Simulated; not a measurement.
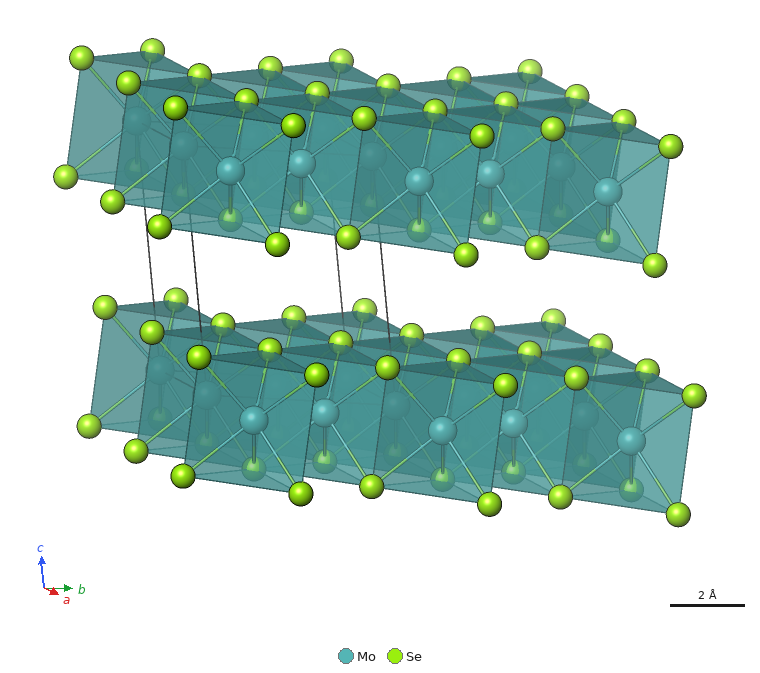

**Figure 1.** The structure as given in the input (polyhedral view of the cell of the calculation, repeated 2 × 2 × 1, seen slightly off an axis; polyhedra are completed across the faces of the cell). An atom can appear more than once, as a periodic image.

# Run report: MoSe₂, geometry relaxation

The run: geometry relaxation of MoSe₂ (R3m, 6 atoms in the cell). Method and program: DFT PBEsol, scalar-relativistic, plane waves, PAW, no spin polarisation.

The structure derives from a Materials Project entry. It belongs to a series of runs on one base structure; here: 4 of 4 S sites taken by Se, cell and atoms relaxed.

**The input**
```yaml
crystal:
  lattice:
    - [1.6357093023, 2.8331316179, 0.0]
    - [-4.9071279068, 2.8331316179, 0.0]
    - [0.0, -1.888754412, 6.5819870422]
  atoms:
    - { symbol: Mo, position: [0.4996402772, 0.4998800924, 0.9992805545] }
    - { symbol: Mo, position: [0.9996402772, 0.9998800924, 0.9992805545] }
    - { symbol: Se, position: [0.6260356329, 0.2086785443, 0.2520712658] }
    - { symbol: Se, position: [0.1260356329, 0.7086785443, 0.2520712658] }
    - { symbol: Se, position: [0.3733255899, 0.1244418633, 0.7466511798] }
    - { symbol: Se, position: [0.8733255899, 0.6244418633, 0.7466511798] }
basis:
  ecutwfc: 420
kpoints:
  mp_grid: { grid: [10, 6, 10] }
hamiltonian:
  xc: pbesol
scf:
  occupations: { method: gaussian, width: 0.02 }
output:
  forces: true
  stress: true
  eigenvalues: true
  write_density: true
  write_potential: true
  elf: true
  volumetric_format: npy
relax:
  adjacent_minimum: "off"
  f_tol: 0.015
  max_steps: 60
  cell: { stress_tol: 0.15 }
```

Command:
```bash
dft run input.yaml --threads 1 --pin off --max-ram 2560MiB --backend cpu --events-out ev --progress --plain --runs-dir out
```

**The program's output**
```
Engine: dft, aarch64-unknown-linux-gnu
Pseudopotentials: kind: paw
Pseudopotential: Mo, paw, valence charge 14, recommended cutoff 420 eV (normal), Mo.paw
Pseudopotential: Se, paw, valence charge 16, recommended cutoff 420 eV (normal), Se.paw
Functional definition: PBEsol
  exchange = pbesol_x
  correlation = pbesol_c
Crystal: 6 atoms, lattice volume = 122.008 Å³
Basis set: ecut = 420 eV, 2379 PW (Γ), exchange–correlation on 48×80×96 points (8 copies of the dense FFT grid, shifted against one another)
Bands: 56, of which v1, the nominal top of the filled ones, is band 46 counted from 1 (45 counted from 0)
Symmetry: 4 space group operations
Space group: R3m (ITA 160), of the structure as read, at distance tolerance 5.0e-5 Å
k-points: 172 of 600 (time reversal used)
Non-local potential: Mo, projectors of the file, l = 0: 3, l = 1: 2, l = 2: 2, l = 3: 1
Non-local potential: Se, projectors of the file, l = 0: 2, l = 1: 2, l = 2: 3, l = 3: 1
PAW form: soft (Blöchl's): semilocal exchange-correlation on the pseudo side does not see the compensation charge
PAW frozen core: Mo, regenerated for the run's functional, and the local potential with it (the file was generated under x = pbe(κ = 0.804, μ = 0.2195149727645171), c = pbe(β = 0.06672455060314922))
PAW frozen core: Se, regenerated for the run's functional, and the local potential with it (the file was generated under x = pbe(κ = 0.804, μ = 0.2195149727645171), c = pbe(β = 0.06672455060314922))
PAW one-centre angular grid: Mo, 590 points (default); XC on 64 Gauss nodes
PAW one-centre angular grid: Se, 590 points (default); XC on 64 Gauss nodes
Initial density: superposition of atomic densities (neutral atoms: chi_scale 0, normalization atom), corrected by the library's trained network
Initial wavefunctions: pseudopotential atomic-orbital guess
Functional: x = pbesol(κ = 0.804, μ = 0.12345679012345678), c = pbesol(β = 0.046)
SCF iter   1: F=—  HF=-31496.064573 eV  |F-HF|=—  |Δ(HF+E_count)|=         —  Δρ=5.53e-3  dr2=1.65e-2  ethr=1.77e-3  ⟨swp⟩=6.5  Hψ=34195  notcnv=0  defer=6
preconditioner: auto → Resta (q_TF=auto, 2.603 Å⁻¹)  ε∞=6.4  [insulator: Δε(μ)=0.939 eV  Ē_g=8.660 eV  σ=0.020 eV  W_gap=1.00  n_scr=40 (ndim 8)  ℏωp=20.2 eV  f_vac=0.059  D(μ)=0.00/eV (n_scr^D=0)  ε∞_Penn≈6.4]
SCF iter   2: F=—  HF=-31496.068338 eV  |F-HF|=—  |Δ(HF+E_count)|=   3.76e-3  Δρ=2.97e-3  dr2=4.66e-3  ethr=1.80e-5  ⟨swp⟩=2.0  Hψ=16212  notcnv=0  defer=343
SCF iter   3: F=—  HF=-31496.070006 eV  |F-HF|=—  |Δ(HF+E_count)|=   1.67e-3  Δρ=1.47e-3  dr2=1.06e-3  ethr=5.06e-6  ⟨swp⟩=2.0  Hψ=12477  notcnv=0  defer=343
SCF iter   4: F=—  HF=-31496.070585 eV  |F-HF|=—  |Δ(HF+E_count)|=   5.79e-4  Δρ=2.42e-4  dr2=8.45e-5  ethr=1.15e-6  ⟨swp⟩=3.0  Hψ=17191  notcnv=0  defer=343
SCF iter   5: F=—  HF=-31496.070579 eV  |F-HF|=—  |Δ(HF+E_count)|=   5.61e-6  Δρ=7.71e-5  dr2=1.10e-5  ethr=9.18e-8  ⟨swp⟩=2.0  Hψ=16857  notcnv=0  defer=343
SCF iter   6: F=—  HF=-31496.070581 eV  |F-HF|=—  |Δ(HF+E_count)|=   2.21e-6  Δρ=1.66e-5  dr2=4.35e-7  ethr=1.20e-8  ⟨swp⟩=2.0  Hψ=11709  notcnv=0  defer=343
SCF iter   7: F=-31496.070582 eV  HF=-31496.070582 eV  |F-HF|=2.54e-8  |Δ(HF+E_count)|=   2.41e-7  Δρ=4.47e-6  dr2=4.25e-8  ethr=1.09e-10  ⟨swp⟩=12.9  Hψ=69455  notcnv=0
SCF 1 converged in 7 iterations: F = -31496.070582 eV  dr2 = 4.25e-8
  Residual-converged pass: ⟨swp⟩=1.0  Hψ=10321  notcnv=0  max |occ|·‖R‖ = 7.1e-9 eV (tolerance 1.0e-8 eV)  dr2=4.25e-8  dr2_onsite=4.46e-8  max |Δocc| = 2.6e-254
  greatest PAW one-centre occupation: 1.000 electrons in one spin orbital (limit 2), on the Se atom at site 3 (counted from 0), in its partial waves of l = 2
relax step   1: F+E_penalty+E_count = -31496.07058169 eV  Δ(F+E_penalty+E_count) = +0.000e0 eV  max|allowed force component| = 3.017e-3 eV/Å  Δτ_max = 0.0000 Å  P = -0.017 GPa  Ω = 122.008 Å³  (7 SCF iters, dr2 threshold 1.00e-7 eV, accepted)
Initial density: handed on by an earlier stage of this run
Initial wavefunctions: pseudopotential atomic-orbital guess (no wavefunctions were taken with the density)
iter 1 solved again at ethr=4.60e-8 eV; its pass at ethr=3.10e-3 eV (dr2=4.23e-5 eV) is discarded
SCF iter   1: F=—  HF=-31496.070575 eV  |F-HF|=—  |Δ(HF+E_count)|=         —  Δρ=4.52e-6  dr2=4.64e-8  ethr=4.60e-8  ⟨swp⟩=4.0  Hψ=63173  notcnv=0
preconditioner: auto → Resta (q_TF=auto, 2.603 Å⁻¹)  ε∞=6.4  [insulator: Δε(μ)=0.945 eV  Ē_g=8.649 eV  σ=0.020 eV  W_gap=1.00  n_scr=40 (ndim 8)  ℏωp=20.2 eV  f_vac=0.057  D(μ)=0.00/eV (n_scr^D=0)  ε∞_Penn≈6.4]
SCF iter   2: F=—  HF=-31496.070582 eV  |F-HF|=—  |Δ(HF+E_count)|=   6.43e-6  Δρ=2.80e-6  dr2=1.26e-8  ethr=5.04e-11  ⟨swp⟩=2.5  Hψ=17501  notcnv=0
SCF iter   3: F=—  HF=-31496.070582 eV  |F-HF|=—  |Δ(HF+E_count)|=   9.61e-9  Δρ=1.81e-6  dr2=6.04e-9  ethr=1.37e-11  ⟨swp⟩=2.0  Hψ=10823  notcnv=0
SCF iter   4: F=-31496.070582 eV  HF=-31496.070582 eV  |F-HF|=2.18e-11  |Δ(HF+E_count)|=   8.39e-9  Δρ=3.34e-7  dr2=2.12e-10  ethr=1.00e-12  ⟨swp⟩=5.2  Hψ=51962  notcnv=0
SCF 2 converged in 4 iterations: F = -31496.070582 eV  dr2 = 2.12e-10
relax step   2: F+E_penalty+E_count = -31496.07058173 eV  Δ(F+E_penalty+E_count) = -3.812e-8 eV  max|allowed force component| = 3.075e-3 eV/Å  Δτ_max = 0.0000 Å  P = -0.017 GPa  Ω = 122.008 Å³  stress off target by 7.38e-2 GPa  SCF on the basis re-selected at this cell (its energy is not comparable with the rows above)  (4 SCF iters)
```

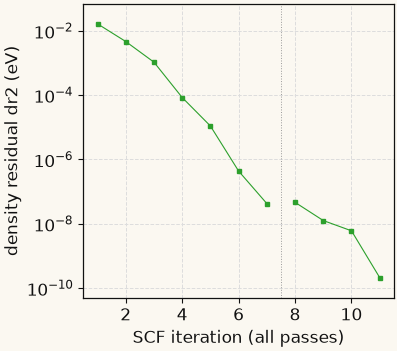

**Figure 2.** Convergence of the self-consistent field: density residual dr2 against the SCF iteration. The dotted lines part the SCF passes of the relaxation: geometry steps, rejected trials and re-solves on a re-selected basis. The passes take 7 and 4 iterations.

```
basis re-selected at this cell: Δ(F+E_penalty+E_count) = -3.812e-8 eV, ΔP = -0.000 GPa vs the last step (what re-selecting the basis moved, of the pressure what is left beyond the Pulay correction that the steps carried, after the strain that the cell walked since its last selection, with what the two solves' SCF thresholds leave and, on support functions, any second-order correction that the steps lacked; it is no measure of the basis error at this ecutwfc). This SCF's stress stands 7.38e-2 GPa from its target on what of the cell is left free (relax.cell.stress_tol is 1.50e-1 GPa) and its largest allowed force component is 3.08e-3 eV/Å (relax.f_tol is 1.50e-2 eV/Å): within both
SCF converged after 4 iterations
Free energy (F): -31496.070582 eV
Harris-Foulkes:  -31496.070582 eV  (|F-HF|=2.18e-11)
Internal energy: -31496.070582 eV  (E = F + TS)
E sigma→0 (E₀):  -31496.070582 eV
Fermi energy:    12.557908 eV
--- Per-component energies (eV) ---
  E_band       = -1653.423195
  E_kinetic    = 1360.485386
  E_local      = -12141.557117  (includes V_loc(G=0)·N_el)
  E_nonlocal   = -2079.602273
  E_hartree    = 5740.072522
  E_xc         = -780.629864
  E_vxc        = -852.605073  (∫ρ·V_xc dr)
  E_paw        = -13759.746574  (= ΣΔE_a)
  E_vpaw       = 579.713171  (= ΣTr[D̂ρ^β])
  E_aug_tail   = -0.002334  (compensation charges beyond the density's cutoff)
  E_ewald      = -9839.542727
  E_core_change = 4.452400  (= ΣΔE_core)
  E_smearing   = -0.000000  (= −TS)
  E_closure    = -0.000000  (closes the sum)
  Σ components = -31496.070582   (vs F -31496.070582, Δ=0.00e0)
--- Forces (eV/Å), atoms counted from 1 ---
  atom   1  Mo     0.00001511    -0.00000873    -0.00064739
  atom   2  Mo     0.00001511    -0.00000873    -0.00064739
  atom   3  Se    -0.00001941     0.00001121    -0.00242748
  atom   4  Se    -0.00001941     0.00001121    -0.00242748
  atom   5  Se     0.00000425    -0.00000246     0.00307560
  atom   6  Se     0.00000425    -0.00000246     0.00307560
  max |Σ_I F_I| component: 1.46e-6 eV/Å
--- Stress (GPa, compression-positive) ---
        0.011004      -0.000430       0.000032
       -0.000430       0.010507      -0.000018
        0.000032      -0.000018      -0.073788
  P = ⅓ Tr σ = -0.0174 GPa (-0.174 kbar)
--- Band table (eV; the first three rows and the last of 172) ---
  k-point 0: bands = ["-48.9102", "-48.8842", "-35.6364", "-35.6363", "-35.6363", "-35.6353", "-35.6353", "-35.6349", "-35.6316", "-35.6305", "-35.6008", "-35.6000", "-35.5994", "-35.5994", "-35.5983", "-35.5975", "-35.5969", "-35.5969", "-35.5849", "-35.5826", "-35.5811", "-35.5787", "-23.1863", "-23.1186", "-23.0541", "-22.9659", "-22.9003", "-22.9003", "-2.7207", "-1.3872", "-0.7615", "-0.5127", "5.6911", "5.8561", "6.8986", "7.7010", "8.9352", "9.6336", "9.6336", "10.0612", "10.6381", "10.6382", "10.9224", "10.9988", "11.1616", "11.2648", "13.8047", "14.0627", "14.6885", "14.6885", "15.0675", "15.0675", "15.6420", "15.7077", "17.0995", "17.4052"]
  k-point 1: bands = ["-48.9102", "-48.8842", "-35.6364", "-35.6363", "-35.6363", "-35.6353", "-35.6353", "-35.6349", "-35.6316", "-35.6305", "-35.6009", "-35.6000", "-35.5994", "-35.5994", "-35.5983", "-35.5974", "-35.5969", "-35.5969", "-35.5849", "-35.5826", "-35.5811", "-35.5787", "-23.1863", "-23.1186", "-23.0541", "-22.9659", "-22.9003", "-22.9003", "-2.7036", "-1.4164", "-0.7562", "-0.5189", "5.7617", "5.8669", "6.8820", "7.7267", "8.9418", "9.6323", "9.6323", "10.0060", "10.5722", "10.6404", "10.6404", "10.9452", "11.2456", "11.4877", "13.8004", "14.0904", "14.6957", "14.6957", "15.0576", "15.0576", "15.5841", "15.7478", "17.0779", "17.4703"]
  k-point 2: bands = ["-48.9102", "-48.8842", "-35.6364", "-35.6363", "-35.6363", "-35.6353", "-35.6353", "-35.6349", "-35.6316", "-35.6305", "-35.6009", "-35.6001", "-35.5994", "-35.5994", "-35.5983", "-35.5974", "-35.5969", "-35.5969", "-35.5848", "-35.5825", "-35.5812", "-35.5787", "-23.1863", "-23.1186", "-23.0540", "-22.9659", "-22.9003", "-22.9003", "-2.6554", "-1.4958", "-0.7411", "-0.5365", "5.8963", "5.9611", "6.8394", "7.7953", "8.9594", "9.6288", "9.6288", "9.8686", "10.0134", "10.6464", "10.6464", "10.9968", "11.1957", "11.7715", "13.7899", "14.1534", "14.7160", "14.7160", "15.0302", "15.0302", "15.4336", "15.8530", "17.1183", "17.6281"]
  k-point 171: bands = ["-48.8842", "-48.8842", "-35.6364", "-35.6364", "-35.6349", "-35.6349", "-35.6316", "-35.6316", "-35.6305", "-35.6305", "-35.6009", "-35.6009", "-35.6001", "-35.6001", "-35.5983", "-35.5983", "-35.5974", "-35.5974", "-35.5825", "-35.5825", "-35.5788", "-35.5787", "-23.1863", "-23.1862", "-23.0541", "-23.0540", "-22.9659", "-22.9659", "-0.7411", "-0.7179", "-0.5628", "-0.5365", "5.8963", "5.9350", "6.7874", "6.8394", "7.7953", "7.8849", "8.9594", "8.9819", "9.7050", "9.8686", "10.9968", "11.0505", "11.1344", "11.1957", "13.7785", "13.7899", "14.1534", "14.2073", "15.2673", "15.4336", "15.8530", "15.9841", "17.1183", "17.3101"]
--- Relaxed structure (1 steps of the walk, 1 accepted, 1 SCFs on fresh bases) ---
  F+E_penalty+E_count = -31496.07058173 eV   max|allowed force component| = 3.075e-3 eV/Å   (the final SCF, on the basis selected at the relaxed cell)
  cell:  # Å, volume = 122.0084 Å³
    - [1.6357093022706535, 2.8331316179169432, 1.2276979003005848e-11]
    - [-4.907127906770654, 2.8331316179508295, 3.3038918446817717e-22]
    - [2.213259128851534e-11, -1.8887544119955515, 6.5819870421938615]
  atoms:
    - { symbol: Mo, position: [0.49964027724999993, 0.4998800924, 0.9992805544999999] }
    - { symbol: Mo, position: [0.9996402772499999, 0.9998800924, 0.9992805545] }
    - { symbol: Se, position: [0.6260356328999999, 0.20867854429999996, 0.2520712658] }
    - { symbol: Se, position: [0.12603563289999994, 0.7086785442999999, 0.2520712658] }
    - { symbol: Se, position: [0.37332558989999975, 0.12444186329999994, 0.7466511797999998] }
    - { symbol: Se, position: [0.8733255898999999, 0.6244418632999998, 0.7466511798] }
```

**Trajectory as extended XYZ (Å, eV, eV/Å), 2 frames, from step=1 to step=2**
```
6
Lattice="1.6357 2.8331 0.0000 -4.9071 2.8331 0.0000 0.0000 -1.8888 6.5820" Properties=species:S:1:pos:R:3:forces:R:3 step=1 energy=-31496.07058 pressure_GPa=-0.02
Mo   -1.6357    0.9444    6.5773    0.0000   0.0000  -0.0005
Mo   -3.2714    3.7775    6.5773    0.0000   0.0000  -0.0005
Se    0.0000    1.8888    1.6591    0.0000   0.0000  -0.0024
Se   -3.2714    1.8888    1.6591    0.0000   0.0000  -0.0024
Se    0.0000    0.0000    4.9144    0.0000   0.0000   0.0030
Se   -1.6357    2.8331    4.9144    0.0000   0.0000   0.0030
6
Lattice="1.6357 2.8331 0.0000 -4.9071 2.8331 0.0000 0.0000 -1.8888 6.5820" Properties=species:S:1:pos:R:3:forces:R:3 step=2 energy=-31496.07058 pressure_GPa=-0.02
Mo   -1.6357    0.9444    6.5773    0.0000   0.0000  -0.0006
Mo   -3.2714    3.7775    6.5773    0.0000   0.0000  -0.0006
Se    0.0000    1.8888    1.6591    0.0000   0.0000  -0.0024
Se   -3.2714    1.8888    1.6591    0.0000   0.0000  -0.0024
Se    0.0000    0.0000    4.9144    0.0000   0.0000   0.0031
Se   -1.6357    2.8331    4.9144    0.0000   0.0000   0.0031
```

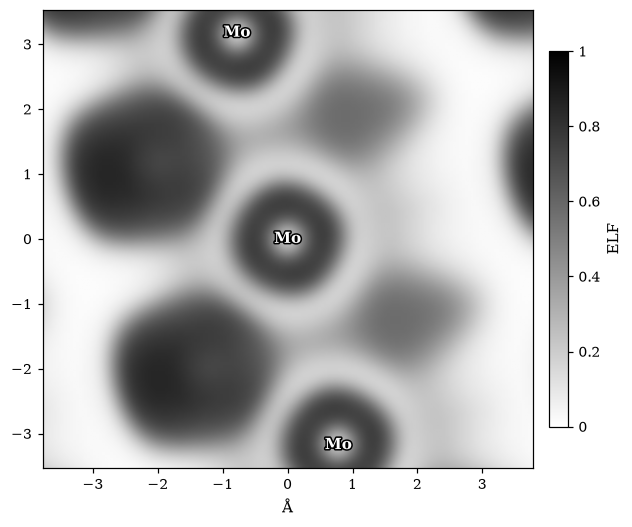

**Figure 3.** ELF on the (11̄0) plane of the calculation cell. The section cuts through Mo sites. The strong features right at Mo lie inside the PAW spheres (semicore, d or f shells) and say nothing about bonding. Core electrons are frozen (PAW), so the fields are smoothed inside the atomic spheres.

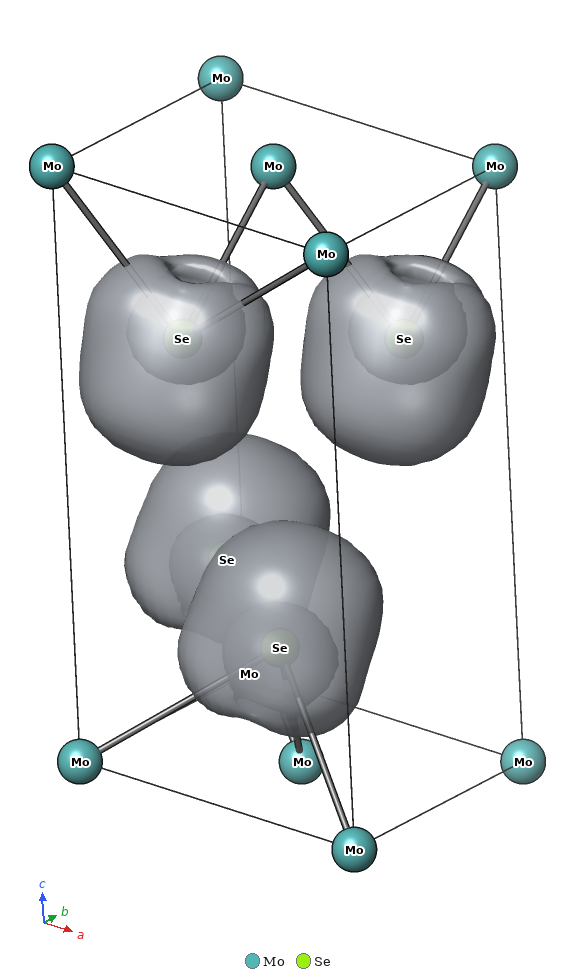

**Figure 4.** Isosurface of the electron localisation function at 0.7 (grey), seen slightly off an axis. Only the valence region is drawn (cores and ρ < 0.01 e/Å³ removed). Sticks mark near contacts. The outline is the calculation cell. Profiles from the grid: Mo–Se (2.52 Å): the ELF is about 0.50 at the midpoint.

**Summary**

| quantity | value |
| --- | --- |
| outcome | converged |
| space group (tolerance 0.01 Å) | R3m (160) |
| electrons treated | 92 |
| free energy | −31496.0706 eV |
| Fermi energy | 12.558 eV |
| gap on the k-point mesh | 0.94 eV |
| pressure | −0.02 GPa |
| final volume | 122.01 Å³ |
| largest force (length of the vector) at the end | 0.003 eV/Å |
| final cell | a = 3.271 Å, b = 5.666 Å, c = 6.848 Å, α = 97.93°, β = 103.82°, γ = 90.00° |
| hardware | 1 thread of Arm Neoverse V1, 24 GiB of memory available, shared host |
| wall time | 4.7 min |
| peak memory | 0.98 GiB |
